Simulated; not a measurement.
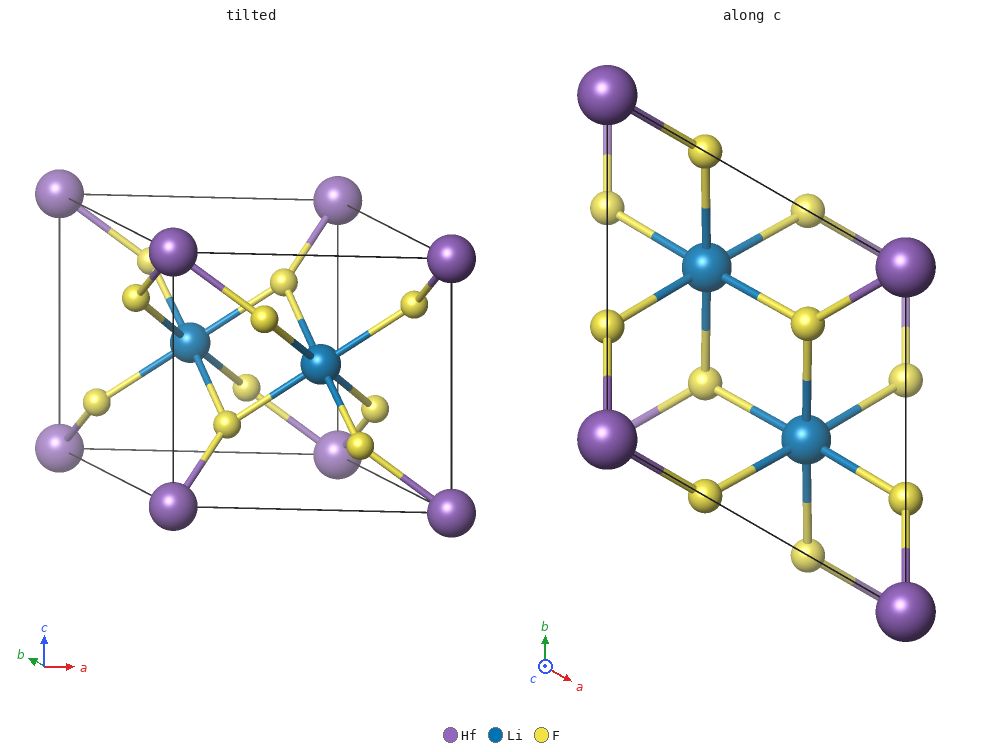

This ball-and-stick model is shown slightly off an axis and along the c axis. The frame is the conventional unit cell; atoms at its boundary are shown with their periodic copies. Cell: a = 5.04 Å, b = 5.04 Å, c = 4.70 Å, α = 90.00°, β = 90.00°, γ = 120.00°.

The geometry is that of a measured structure from the Crystallography Open Database, scaled to 103.8 % of the listed volume, without relaxation. A calculation with the program used it as input.

**Describe the crystal.**

The solid is Li2HfF6. It belongs to space group P-31m (No. 162) and has a primitive hexagonal lattice. One cell contains 2 Li, 1 Hf, 6 F, 9 atoms in all. Around each Hf lie six F in an octahedral arrangement at about 2.0 Å. Each Li has six F in an octahedral arrangement at about 2.0 Å. The F atoms are each bonded to two Li and one Hf (about 2.0 Å to Li, 2.0 Å to Hf). With all bonds counted the structure is a three-dimensional framework. Leaving out the bonds to Li, what remains is separate HfF6 groups.

The calculation: DFT, PAW plane waves, PBE, with wavefunction cutoff 420 eV, k-points about 0.24 Å⁻¹ apart, Fermi-Dirac smearing of 0.1 eV, no spin polarisation.

**How large a gap does the method give, if there is one?**

An insulator at this level, with a gap of 7.38 eV on the k-mesh.

**State the Bader charges by element.**

Li +0.92 e; Hf +2.85 e; F -0.78 e.

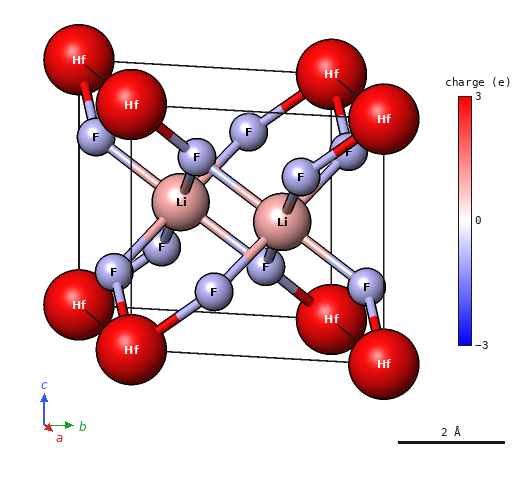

The atoms coloured by those charges. The run's cell of 9 atoms is drawn, so axes and origin can differ from the first picture.

**Has the structure come to rest?**

No. The largest force is 0.28 eV/Å, on F. The pressure is -1.2 GPa, so the cell would contract.

Cost: the run behind this (9 atoms in its input) took 37 s of wall time on one thread (processor not recorded). The program was a development build.
